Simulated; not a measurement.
Ag2F: geometry relaxation (part 2 of 2)

Continued. System: Ag2F (slab, 6 atoms in the cell). Method: DFT PBE, scalar-relativistic, plane waves, PAW, no spin polarisation; cutoff 420 eV, 12×12×1 k-mesh, Gaussian smearing of 0.1 eV. The structure derives from an entry of the Crystallography Open Database. It belongs to a series of runs on one base structure; here: (0 0 1) slab, atoms relaxed.

Geometry of the input (Å; fractional positions):
```
3.0460  0.0000  0.0000
-1.5230  2.6380  0.0000
0.0000  0.0000  24.3572
Ag 0.3333  0.6667  0.3079
F  0.0000  0.0000  0.3811
Ag 0.6667  0.3333  0.4544
Ag 0.3333  0.6667  0.5456
F  0.0000  0.0000  0.6189
Ag 0.6667  0.3333  0.6921
```

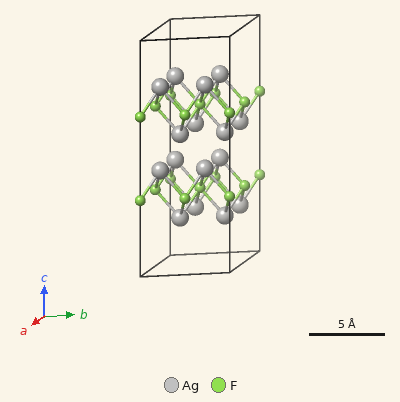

Fig. 1: The input geometry (ball-and-stick view of the 2 × 2 repeat of the cell, with the vacuum cut short, seen slightly off an axis).

### Output, continued
```
SCF iter   1: F=—  HF=-31976.440279 eV  |F-HF|=—  |Δ(HF+E_count)|=         —  Δρ=4.65e-4  dr2=3.33e-4  ethr=4.61e-6  p=0.000 e·Å  D=4.34e-9 V/Å  ΔV_dip=-0.00 eV  dr2_dipole=2.24e-13  V_vac-E_F(+/−)=5.02/5.02 eV  ⟨swp⟩=2.0  Hψ=1980  notcnv=0  defer=55
efield: sawtooth ramp at fractional position 0.9500 (handed on by an earlier solve), width 0.1000; the density the first Hamiltonian is built on has a dipole p = 0.000 e·Å; the dipole correction subtracts the counter field D = 4.34e-9 V/Å, which shifts the + side's vacuum level by -0.00 eV against the − side's; the planar-averaged density in the ramp window peaks in size at 2.3e-6 e/Å³
preconditioner: auto → LDOS  [insulator: Δε(μ)=0.126 eV  Ē_g=10.190 eV  σ=0.100 eV  W_gap=0.60  n_scr=36 (ndim 8)  ℏωp=20.2 eV  f_vac=0.487  D(μ)=1.59/eV (n_scr^D=8)  ε∞_Penn≈4.9  β→1.0]
SCF iter   2: F=—  HF=-31976.440255 eV  |F-HF|=—  |Δ(HF+E_count)|=   2.49e-5  Δρ=2.02e-4  dr2=9.13e-5  ethr=3.70e-7  p=0.000 e·Å  D=7.36e-9 V/Å  ΔV_dip=-0.00 eV  dr2_dipole=6.71e-14  V_vac-E_F(+/−)=5.02/5.02 eV  ⟨swp⟩=2.0  Hψ=1755  notcnv=0  defer=52
SCF iter   3: F=—  HF=-31976.440275 eV  |F-HF|=—  |Δ(HF+E_count)|=   2.04e-5  Δρ=7.14e-5  dr2=1.17e-5  ethr=1.01e-7  p=-0.000 e·Å  D=-1.60e-8 V/Å  ΔV_dip=0.00 eV  dr2_dipole=4.25e-14  V_vac-E_F(+/−)=5.02/5.02 eV  ⟨swp⟩=2.1  Hψ=1497  notcnv=0  defer=52
SCF iter   4: F=—  HF=-31976.440272 eV  |F-HF|=—  |Δ(HF+E_count)|=   2.41e-6  Δρ=2.22e-5  dr2=9.45e-7  ethr=1.30e-8  p=-0.000 e·Å  D=-7.78e-9 V/Å  ΔV_dip=0.00 eV  dr2_dipole=1.34e-14  V_vac-E_F(+/−)=5.02/5.02 eV  ⟨swp⟩=2.0  Hψ=1627  notcnv=0  defer=52
SCF iter   5: F=—  HF=-31976.440273 eV  |F-HF|=—  |Δ(HF+E_count)|=   1.29e-7  Δρ=8.13e-6  dr2=2.02e-7  ethr=1.05e-9  p=-0.000 e·Å  D=-6.87e-9 V/Å  ΔV_dip=0.00 eV  dr2_dipole=8.52e-16  V_vac-E_F(+/−)=5.02/5.02 eV  ⟨swp⟩=2.2  Hψ=1649  notcnv=0  defer=52
SCF iter   6: F=-31976.440273 eV  HF=-31976.440273 eV  |F-HF|=5.61e-9  |Δ(HF+E_count)|=   2.33e-8  Δρ=1.41e-6  dr2=2.72e-8  ethr=1.11e-10  p=-0.000 e·Å  D=-1.13e-8 V/Å  ΔV_dip=0.00 eV  dr2_dipole=4.44e-14  V_vac-E_F(+/−)=5.02/5.02 eV  ⟨swp⟩=10.7  Hψ=4064  notcnv=0
SCF 4 converged in 6 iterations: F = -31976.440273 eV  dr2 = 2.72e-8
relax step   4: F+E_penalty+E_count = -31976.44027264 eV  Δ(F+E_penalty+E_count) = -3.260e-4 eV  max|allowed force component| = 1.810e-3 eV/Å  Δτ_max = 0.0077 Å  (6 SCF iters, accepted)
```

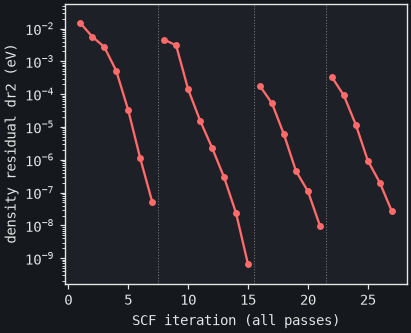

Fig. 2: Convergence of the self-consistent field: density residual dr2 against the SCF iteration. The dotted lines part the SCF passes of the relaxation: geometry steps, rejected trials and re-solves on a re-selected basis. The passes take 7, 8, 6 and 6 iterations.

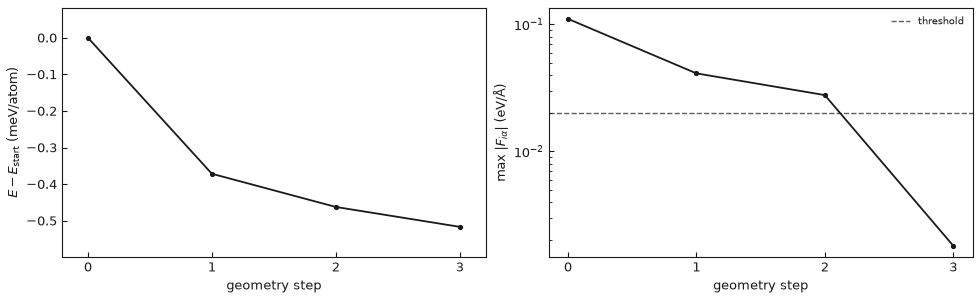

Fig. 3: Progress of the relaxation, step by step (the first geometry is step 0 here and step 1 in the log).

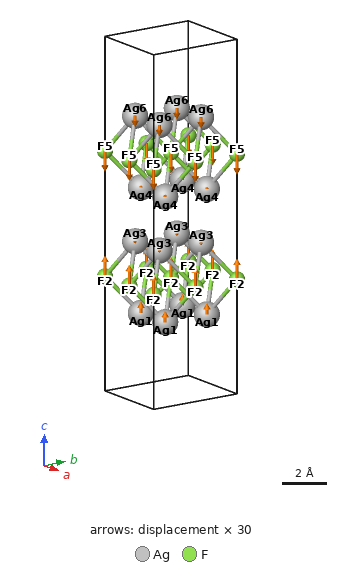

Fig. 4: The starting structure with the displacements as orange arrows, magnified 30 times (ball-and-stick view of the 2 × 2 repeat of the cell, with the vacuum cut short, seen slightly off an axis). After 3 geometry steps the energy has fallen by 0.5 meV per atom. Largest force component: 0.11 eV/Å at the start, 0.0018 eV/Å at the end. The largest moves, 0.032 Å, are those of F2 and F5. By element the largest moves are F 0.032 Å, Ag 0.017 Å. The lattice vectors keep their values. Distances before and after: Ag4–F5 2.505 → 2.480 Å, Ag1–F2 2.505 → 2.515 Å. (Atoms are counted from 1 in the order of the input.)

```
SCF converged after 6 iterations
Free energy (F): -31976.440273 eV
Harris-Foulkes:  -31976.440273 eV  (|F-HF|=5.61e-9)
Internal energy: -31976.432362 eV  (E = F + TS)
E sigma→0 (E₀):  -31976.436318 eV
Entropy (-TS):   -0.007910 eV (-1.318 meV/atom)
Fermi energy:    3.402851 eV
Dipole field:    D = 0.000000 V/Å  (p = 0.000000 e·Å, saw-weighted, corrected)
Work function:   Φ+ = 5.0177 eV   Φ− = 5.0177 eV
Levels:          The Fermi level and band energies are counted from a zero that moves with the ramp; work functions are not
--- Per-component energies (eV) ---
  E_band       = -2000.487794
  E_kinetic    = 2519.101062
  E_local      = -113552.345489  (includes V_loc(G=0)·N_el)
  E_nonlocal   = 475.847367
  E_hartree    = 55740.255460
  E_xc         = -892.522444
  E_vxc        = -1134.990748  (∫ρ·V_xc dr)
  E_paw        = -16015.659815  (= ΣΔE_a)
  E_vpaw       = -1788.649028  (= ΣTr[D̂ρ^β])
  E_aug_tail   = 0.005195  (compensation charges beyond the density's cutoff)
  E_efield     = 0.000000  (sawtooth field / dipole correction)
  E_vefield    = 0.000000  (∫n·V_field dr)
  E_ewald      = 39748.886301
  E_smearing   = -0.007910  (= −TS)
  E_closure    = -0.000000  (closes the sum)
  Σ components = -31976.440273   (vs F -31976.440273, Δ=0.00e0)
--- Forces (eV/Å), atoms counted from 1 ---
  atom   1  Ag    -0.00000000    -0.00000000     0.00035916
  atom   2  F      0.00000000     0.00000000     0.00045681
  atom   3  Ag     0.00000000     0.00000000     0.00181003
  atom   4  Ag    -0.00000000    -0.00000000    -0.00180984
  atom   5  F     -0.00000000    -0.00000000    -0.00045698
  atom   6  Ag     0.00000000     0.00000000    -0.00035922
  max |Σ_I F_I| component: 3.74e-8 eV/Å
--- Band table (eV; the first three rows and the last of 19) ---
  k-point 0: bands = ["-87.6498", "-87.6387", "-87.2768", "-87.2768", "-51.1530", "-51.1391", "-51.1391", "-51.1198", "-51.1198", "-51.0608", "-50.7950", "-50.7950", "-50.7950", "-50.7950", "-50.6996", "-50.6996", "-19.2368", "-19.2355", "-3.0550", "-2.6520", "-1.3789", "-1.3713", "-0.8756", "-0.8756", "-0.7330", "-0.7330", "-0.3525", "-0.2653", "-0.2653", "-0.1638", "-0.1282", "-0.1282", "-0.0581", "0.2780", "0.2780", "0.3371", "0.3371", "0.5394", "0.5394", "0.8759", "0.8759", "1.2340", "1.2340", "1.4742", "1.4742", "1.6663", "1.9232", "4.8777", "6.6596", "7.7354", "8.2728", "9.3902", "9.4756", "11.1593"]
  k-point 1: bands = ["-87.6493", "-87.6385", "-87.2764", "-87.2764", "-51.1530", "-51.1440", "-51.1406", "-51.1226", "-51.1206", "-51.0610", "-50.7995", "-50.7995", "-50.7962", "-50.7962", "-50.6991", "-50.6991", "-19.2203", "-19.2192", "-2.9387", "-2.5724", "-1.3150", "-1.3044", "-0.9245", "-0.8554", "-0.8368", "-0.6813", "-0.4472", "-0.3357", "-0.2445", "-0.1948", "-0.0999", "-0.0615", "-0.0610", "0.2287", "0.2618", "0.3585", "0.3962", "0.4624", "0.5472", "0.8757", "0.9121", "1.0970", "1.2516", "1.2932", "1.4922", "1.8962", "2.1766", "5.1004", "6.9295", "7.8436", "8.4478", "9.5334", "9.6320", "11.2829"]
  k-point 2: bands = ["-87.6479", "-87.6380", "-87.2755", "-87.2755", "-51.1581", "-51.1553", "-51.1446", "-51.1267", "-51.1229", "-51.0622", "-50.8118", "-50.8118", "-50.7993", "-50.7993", "-50.6977", "-50.6977", "-19.1751", "-19.1743", "-2.6433", "-2.3893", "-1.4132", "-1.2723", "-1.0251", "-0.8650", "-0.8235", "-0.6241", "-0.6005", "-0.3406", "-0.2895", "-0.1915", "-0.0597", "0.0614", "0.1176", "0.1840", "0.2235", "0.3099", "0.3901", "0.4625", "0.5747", "0.8072", "0.8745", "0.9427", "1.2935", "1.3149", "1.5366", "2.4036", "2.6967", "5.6314", "7.6058", "8.1865", "8.9722", "9.9680", "10.1104", "11.6574"]
  k-point 18: bands = ["-87.6384", "-87.6384", "-87.2709", "-87.2709", "-51.1931", "-51.1864", "-51.1864", "-51.1601", "-51.0884", "-51.0884", "-50.8423", "-50.8423", "-50.8422", "-50.8422", "-50.6911", "-50.6911", "-18.9536", "-18.9535", "-2.1159", "-2.0293", "-1.8449", "-1.8449", "-1.6998", "-1.6998", "-1.1275", "-0.7470", "-0.7470", "0.0736", "0.0876", "0.0876", "0.1039", "0.1556", "0.2732", "0.3047", "0.3047", "0.6441", "0.6441", "0.6594", "1.0226", "1.0226", "1.2142", "1.2142", "1.5635", "1.8757", "7.6425", "7.6425", "8.5032", "9.0056", "9.0056", "9.2623", "9.2623", "9.7554", "9.8963", "11.3627"]
--- Relaxed structure (4 steps of the walk, 4 accepted, 0 SCFs on fresh bases) ---
  F+E_penalty+E_count = -31976.44027264 eV   max|allowed force component| = 1.810e-3 eV/Å
  atoms:
    - { symbol: Ag, position: [0.3333333333333333, 0.6666666666666666, 0.3086323062207737] }
    - { symbol: F, position: [-3.897842884794129e-19, -3.8978428848794417e-19, 0.3824599681499428] }
    - { symbol: Ag, position: [0.6666666666666665, 0.33333333333333326, 0.45423263892979093] }
    - { symbol: Ag, position: [0.3333333333333333, 0.6666666666666666, 0.5457673599216882] }
    - { symbol: F, position: [3.89784334900633e-19, 3.8978433490916455e-19, 0.6175400316931886] }
    - { symbol: Ag, position: [0.6666666666666665, 0.33333333333333326, 0.6913676950846154] }
```

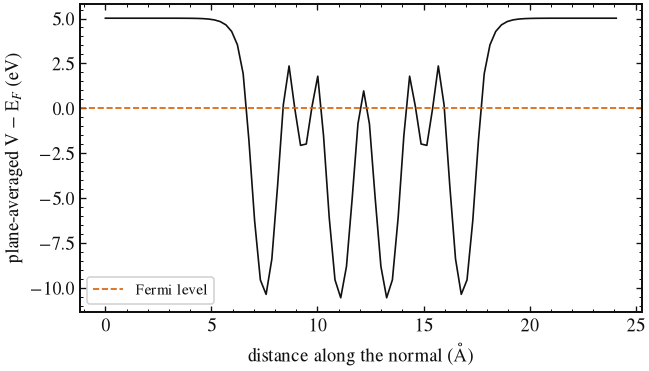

Fig. 5: Plane average of the electrostatic potential energy of an electron across the cell, from the Fermi level. The vacuum level lies 5.02 eV above the Fermi level.

Run time: the PBE relaxation behind this (6 atoms in its input) needed 62 s of wall time on one thread (processor not recorded). The program was a development build.
